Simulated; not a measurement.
Take the following structure.

```cif
data_structure
_symmetry_space_group_name_H-M 'P 1'
_symmetry_Int_Tables_number 1
_cell_length_a 3.1884
_cell_length_b 3.1884
_cell_length_c 4.6860
_cell_angle_alpha 90.000
_cell_angle_beta 90.000
_cell_angle_gamma 120.000
_cell_volume 41.25
loop_
_atom_site_label
_atom_site_type_symbol
_atom_site_fract_x
_atom_site_fract_y
_atom_site_fract_z
_atom_site_occupancy
Rh1 Rh 0.00000 0.00000 0.00000 1
Rh2 Rh 0.66667 0.33333 0.33333 1
Rh3 Rh 0.33333 0.66667 0.66667 1
```

Give a crystallographic description of this input.

Answer. The element is rhodium. Space group R-3m (No. 166), lattice rhombohedral (trigonal R). The cell holds three atoms. Each Rh is bonded to six Rh in a distorted octahedral arrangement at 2.41 Å. The bonds build a three-dimensional framework.

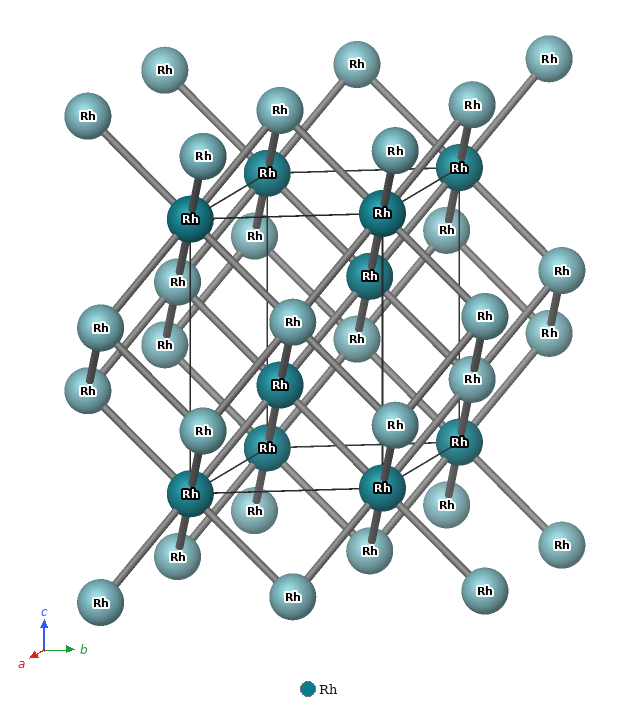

This ball-and-stick model is shown slightly off an axis. The conventional unit cell is drawn as a box. Periodic images bonded to atoms of the box are shown as well, in fainter colours. Colours: rhodium blue.

The structure was taken from a structure as deposited in the Crystallography Open Database. The cell was then strained or its atoms displaced on purpose. It was run through an electronic-structure code as a DFT input.

At this level of theory the run's own cell isn't at rest (compressed, at 45 GPa), so its distances can differ from those at equilibrium, the more so the softer the solid.

A run of the PBE single point behind this needed 14 s on one thread of Arm Neoverse V1, with a peak memory of 0.5 GiB. Launch command: `dft run input.yaml --threads 1 --pin off --max-ram 2560MiB --backend cpu --events-out ev --progress --plain --runs-dir out`. The host was shared with other jobs. The program was a development build.
